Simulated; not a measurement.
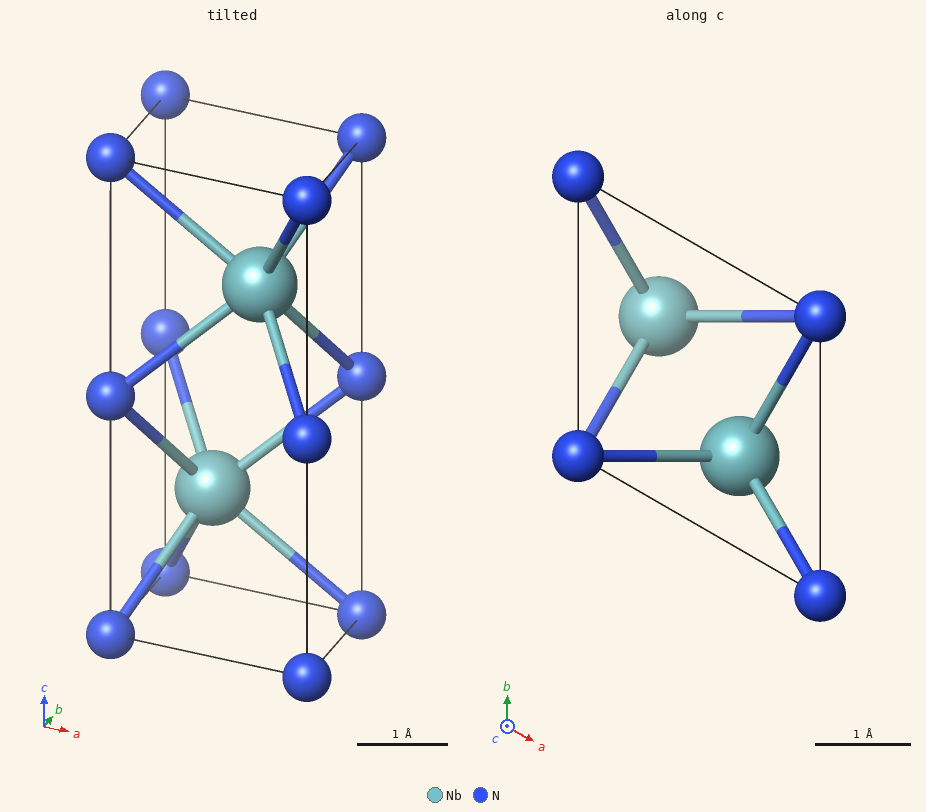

The crystal in a ball-and-stick representation, seen slightly off an axis and along the c axis. The edges of the conventional unit cell are marked. Cell: a = 2.942 Å, b = 2.942 Å, c = 5.477 Å, α = 90.00°, β = 90.00°, γ = 120.00°.

The structure is one of NbN. The symmetry is that of P6_3/mmc (No. 194), on a primitive hexagonal lattice. The structure is of the kind named anti-NiAs type. Content of the cell: 2 Nb, 2 N (Z = 2). About every Nb there are six Nb and six N (about 2.9 Å to Nb, 2.2 Å to N). N bonds to six Nb in a distorted octahedral arrangement at about 2.2 Å. Some metal-metal contacts may not be counted. The bonds build a three-dimensional framework.

It goes back to a structure as deposited in the Crystallography Open Database. This is the structure after a relaxation with DFT LDA, scalar-relativistic, plane waves, PAW.

Time and hardware: the LDA cell relaxation behind this (4 atoms in its input) took 63 s of wall time on one thread of Intel Xeon at 2.7 GHz, with a peak memory of 0.45 GiB. The host was shared, and the program was a development build.
